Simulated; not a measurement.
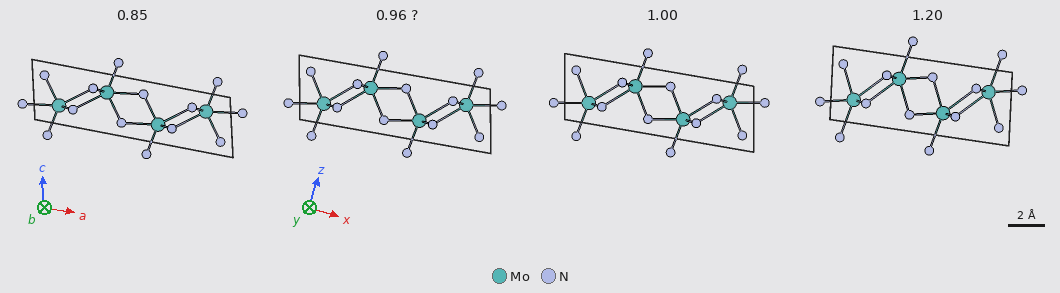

Energy scan for a crystal of MoN$_{2}$ (C2/m), in which the ratio of the cell's length along z to its lengths across, counted as 1 for the reference, is changed at fixed volume (a c/a path), with the atoms kept at their fractional coordinates. x, y and z are the Cartesian axes of the input. The picture is a ball-and-stick view of the conventional cell (2 times the calculation's cell), repeated 1 × 1 × 1 with one cell outlined, seen along the b axis. Lengths and directions refer to the drawn axes.

Theory: DFT PBEsol, scalar-relativistic, plane waves, PAW. Settings: plane-wave cutoff 420 eV; k-point mesh 16 × 16 × 14; occupations gaussian; smearing width 0.15 eV; no spin polarisation. Energies (free energies at the smearing named) are counted from the relaxed crystal.

```json
{"axial ratio over its reference value": "0.85", "ΔE (meV/atom)": "242.0"}
{"axial ratio over its reference value": "0.92", "ΔE (meV/atom)": "63.3"}
{"axial ratio over its reference value": "0.96", "ΔE (meV/atom)": "?"}
{"axial ratio over its reference value": "1.00", "ΔE (meV/atom)": "0.0"}
{"axial ratio over its reference value": "1.05", "ΔE (meV/atom)": "21.8"}
{"axial ratio over its reference value": "1.10", "ΔE (meV/atom)": "82.1"}
{"axial ratio over its reference value": "1.20", "ΔE (meV/atom)": "286.3"}
```

Q: Estimate the missing energy from the other rows, and compare with the calculation.

A: A straight line between the two neighbours gives 31.7 meV/atom. A cubic through the four nearest rows (0.85, 0.92, 1.00, 1.05) gives, with Lagrange weights, (−0.0686)(242.0) + (0.5440)(63.3) + (0.6600)(0.0) + (−0.1354)(21.8) = 14.9 meV/atom. The calculation gives 15.1 meV/atom, so the cubic is 0.2 meV/atom too low and the straight line 16.6 meV/atom too high, as the curve bends upwards here.

The whole profile:

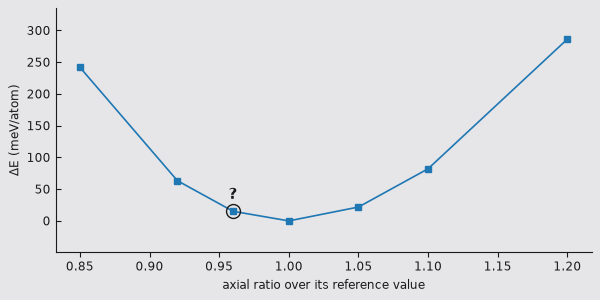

Time and hardware: 7 of the runs behind this (PBEsol single point; inputs of 6 atoms) took 33 to 47 s of wall time each (median 36 s), on one thread of AMD EPYC 9R45 (Zen 5). Launch command: `dft run input.yaml --threads 1 --pin off --max-ram 2560MiB --backend cpu --events-out ev --progress --plain --runs-dir out`. The hosts were shared with other jobs. The program was a development build.
